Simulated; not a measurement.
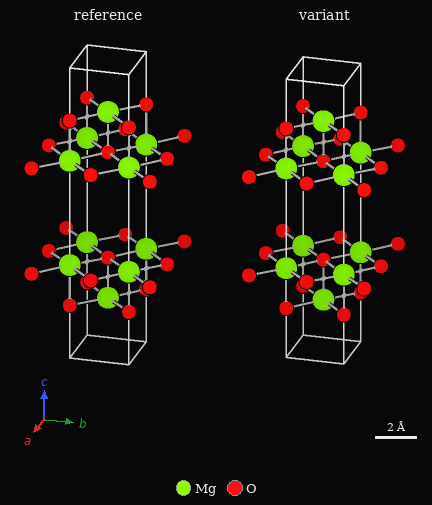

Left: a symmetric starting cell of MgO (made from another compound by putting Mg in place of Ca). Right: the same structure after one change, at the same scale. The picture is a ball-and-stick view of the conventional cell (2 times the calculation's cell), seen from a free direction. Lengths and directions refer to the drawn axes.

Theory: DFT PBEsol, scalar-relativistic, plane waves, PAW. Settings: plane-wave cutoff 420 eV; k-point mesh 10 × 10 × 10; occupations gaussian; smearing width 0.02 eV; no spin polarisation.

Question: Which change leads from the left to the right?

Answer: The cell is strained by −4.1 % along c and −2.6 % across it (volume −9.0 %) and atoms are displaced by up to 0.07 Å (root mean square over those that move 0.05 Å) relative to the cell. No relaxation follows. The starting cell wasn't computed here and needn't be at equilibrium, so the pressure needn't be due to the change alone.

Question: How do the computed properties respond?

Answer: The pressure is −6.0 GPa (not all of it need come from the change, since the unchanged cell can be under pressure at this level too). The principal stresses (compression positive) are −1.3 GPa along c and −8.4 GPa across it. The largest forces, 0.3 eV/Å, act on 2 Mg atoms of the calculation's cell. The forces have little in common with the displacements (cosine 0.06). Some distances before and after: Mg–O 2.154 → 2.098 to 2.149 Å. The space group stays I4/mmm (No. 139).

Timing: the PBEsol single point behind this (4 atoms in its input) needed 12 s of wall time on one thread (processor not recorded). Command: `dft run input.yaml --threads 1 --pin off --max-ram 1331MiB --backend cpu --events-out ev --progress --plain --runs-dir out`. The program was a development build.
